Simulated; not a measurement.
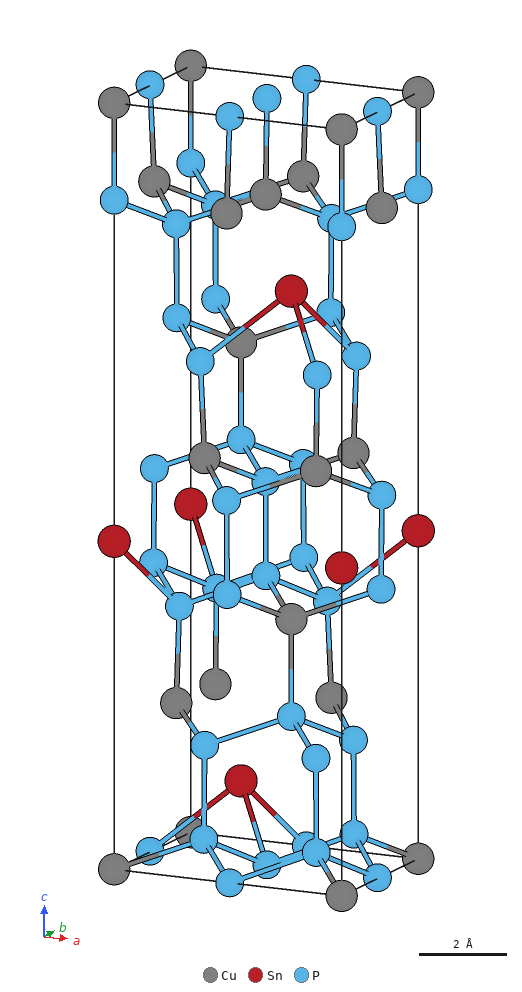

The crystal in a ball-and-stick representation, seen slightly off an axis. Atoms at the boundary of the conventional unit cell (the box) are drawn once for each face, edge or corner they touch.

Unit-cell dimensions: a = 7.276 Å, b = 7.276 Å, c = 17.762 Å, α = 90.00°, β = 90.00°, γ = 120.00°.

The bonds drawn are Cu–P up to 2.82 Å, P–P up to 2.48 Å, P–Sn up to 3.20 Å (cut-off distances).

The composition is Cu$_{4}$SnP$_{10}$.

> Which Bravais lattice does it have?

Rhombohedral (trigonal R) lattice; the crystal system is trigonal.

> What is the coordination of Sn?

Each Sn has three P in a trigonal pyramidal arrangement at about 2.7 Å. Not all metal-metal contacts are counted.

> How do the bonded atoms link up through the crystal?

The bonds build a three-dimensional framework.

Its origin is a structure listed in the Materials Project. Earlier steps of the study may have refined or changed the cell and positions. It was run through an electronic-structure code as a DFT input.

Cost: the run behind this (15 atoms in its input) took 17 s of wall time on one NVIDIA H100 GPU, with 2 threads of AMD EPYC 7R13 (Zen 3). The host was shared, and the program was a development build.
